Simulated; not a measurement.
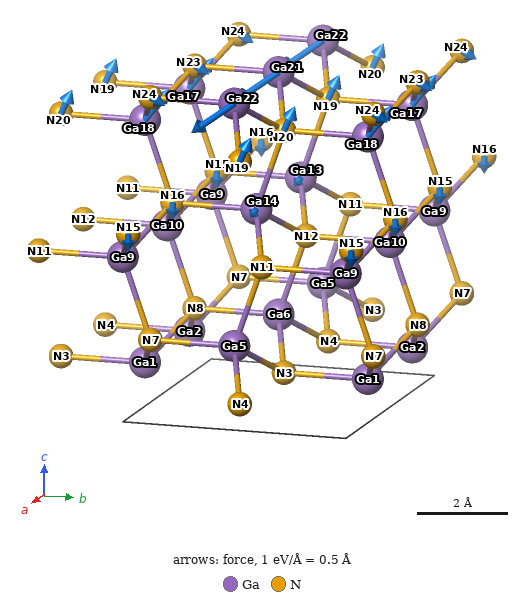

Starting geometry of a slab of composition GaN (cut from the P6_3mc phase) with the computed forces as blue arrows. The picture is a ball-and-stick view of the cell of the calculation, outlined in the plane, without the vacuum (origin shifted), seen slightly off an axis.

Case: clean slab, lower planes held. The slab is the (1 0 0) face of GaN. 12 atoms are held fixed.

Level of theory: DFT PBE+D3(BJ), scalar-relativistic, plane waves, PAW.

Input
```yaml
crystal:
  lattice:
    - [6.3931260411, 0.0, 0.0]
    - [0.0, 5.20857103, 0.0]
    - [0.0, 0.0, 22.4593778214]
  atoms:
    - { symbol: Ga, position: [0.5, 0.0008110332, 0.3561986473] }
    - { symbol: Ga, position: [0.0, 0.0008110332, 0.3561986473] }
    - { symbol: "N", position: [0.5, 0.6241889668, 0.3561986473] }
    - { symbol: "N", position: [0.0, 0.6241889668, 0.3561986473] }
    - { symbol: Ga, position: [0.75, 0.5008110332, 0.3972847481] }
    - { symbol: Ga, position: [0.25, 0.5008110332, 0.3972847481] }
    - { symbol: "N", position: [0.75, 0.1241889668, 0.3972847481] }
    - { symbol: "N", position: [0.25, 0.1241889668, 0.3972847481] }
    - { symbol: Ga, position: [0.75, 0.0008110332, 0.4794569496] }
    - { symbol: Ga, position: [0.25, 0.0008110332, 0.4794569496] }
    - { symbol: "N", position: [0.75, 0.6241889668, 0.4794569496] }
    - { symbol: "N", position: [0.25, 0.6241889668, 0.4794569496] }
    - { symbol: Ga, position: [0.0, 0.5008110332, 0.5205430504] }
    - { symbol: Ga, position: [0.5, 0.5008110332, 0.5205430504] }
    - { symbol: "N", position: [0.0, 0.1241889668, 0.5205430504] }
    - { symbol: "N", position: [0.5, 0.1241889668, 0.5205430504] }
    - { symbol: Ga, position: [0.0, 0.0008110332, 0.6027152519] }
    - { symbol: Ga, position: [0.5, 0.0008110332, 0.6027152519] }
    - { symbol: "N", position: [0.0, 0.6241889668, 0.6027152519] }
    - { symbol: "N", position: [0.5, 0.6241889668, 0.6027152519] }
    - { symbol: Ga, position: [0.25, 0.5008110332, 0.6438013527] }
    - { symbol: Ga, position: [0.75, 0.5008110332, 0.6438013527] }
    - { symbol: "N", position: [0.25, 0.1241889668, 0.6438013527] }
    - { symbol: "N", position: [0.75, 0.1241889668, 0.6438013527] }
basis:
  ecutwfc: 420
kpoints:
  mp_grid: { grid: [3, 3, 1] }
hamiltonian:
  xc: pbe
  dispersion: d3bj
scf:
  occupations: { method: gaussian, width: 0.05 }
output:
  forces: true
  eigenvalues: true
  write_density: true
  write_potential: true
  elf: true
  volumetric_format: npy
relax:
  adjacent_minimum: "off"
  f_tol: 0.03
  max_steps: 70
  constraints: [{ sites: [0, 1, 2, 3, 4, 5, 6, 7, 8, 9, 10, 11] }]
efield:
  axis: 3
  dipole_correction: true
  ramp_width: 0.04
```

Run as
```bash
dft run input.yaml --threads 4 --pin off --max-ram 10240MiB --backend cpu --events-out ev --progress --plain --runs-dir out
```

Q: Is this structure relaxed? If not, where do the atoms go?

A: It isn't relaxed: the largest force vector, on Ga atoms, is 2.50 eV/Å. The final displacements follow the starting forces only in part (cosine between the two patterns 0.80). Over 5 geometry steps the energy falls by 1.006 eV per cell of the calculation. Largest force component left free by the constraints: 2 eV/Å at the start, 0.0087 eV/Å at the end. The largest moves, 0.32 Å, are those of Ga21 and Ga22. Ga21 goes at 30° to the normal (−c side). By element the largest moves are Ga 0.32 Å, N 0.03 Å. The lattice vectors keep their values. Among the contacts that change: Ga21–N23 1.962 → 1.825 Å, N15–Ga17 1.954 → 2.050 Å, Ga13–N19 1.954 → 2.035 Å, Ga17–N23 1.954 → 1.898 Å. Among the angles between lasting bonds that change: Ga13–N19–Ga21 109.7° → 99.5°, N19–Ga21–N23 109.2° → 118.5°, Ga17–N19–Ga21 109.2° → 115.1°.

Cost: a run of the PBE+D3(BJ) relaxation behind this (24 atoms in its input) took 3.1 min of wall time on 4 threads of Arm Neoverse N1, with a peak memory of 1.9 GiB. The host was shared with other jobs. The program was a development build.
